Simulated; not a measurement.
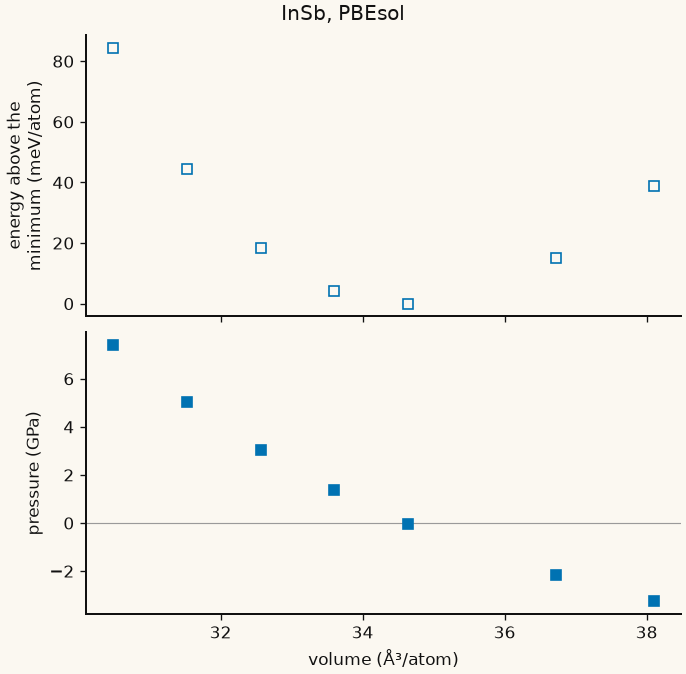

The plot gives the computed energy above the minimum and pressure against volume for InSb, space group F-43m (No. 216).

Cell as given: a = 4.610 Å, b = 4.610 Å, c = 4.610 Å, α = 60.00°, β = 60.00°, γ = 60.00°; 2 atoms.

Method: third-order Birch-Murnaghan fit to density functional energies at scaled volumes of the given relaxed cell, shape and atoms relaxed at each volume (as far as symmetry leaves them free); energies count from the fitted minimum; plane waves with PAW datasets, Γ-centred k mesh. Level: PBEsol, no spin polarisation.

```
       setting     value
   wave cutoff    420 eV
        k mesh  12×12×12
   occupations  Gaussian
smearing width    0.1 eV
```

The point at volume 35.683 Å³/atom is left out of the plot. What does the calculation give there?

```csv
volume (Å³/atom),energy above the minimum (meV/atom),pressure (GPa)
35.683,4.0,-1.19
```

Note: a crossing between the sampled k points may be missed; the gap is small or closes, and spin-orbit coupling could change it.

Wall times with 2 atoms in the input, where recorded: PBEsol single point (7 runs), 8.3 to 17 s each on one thread of Intel Xeon Platinum 8259CL (Skylake/Cascade Lake); PBEsol cell relaxation, 41 s on one thread of Arm Neoverse V1. Each time covers all that its run computed. The hosts were shared with other jobs. The program was a development build.
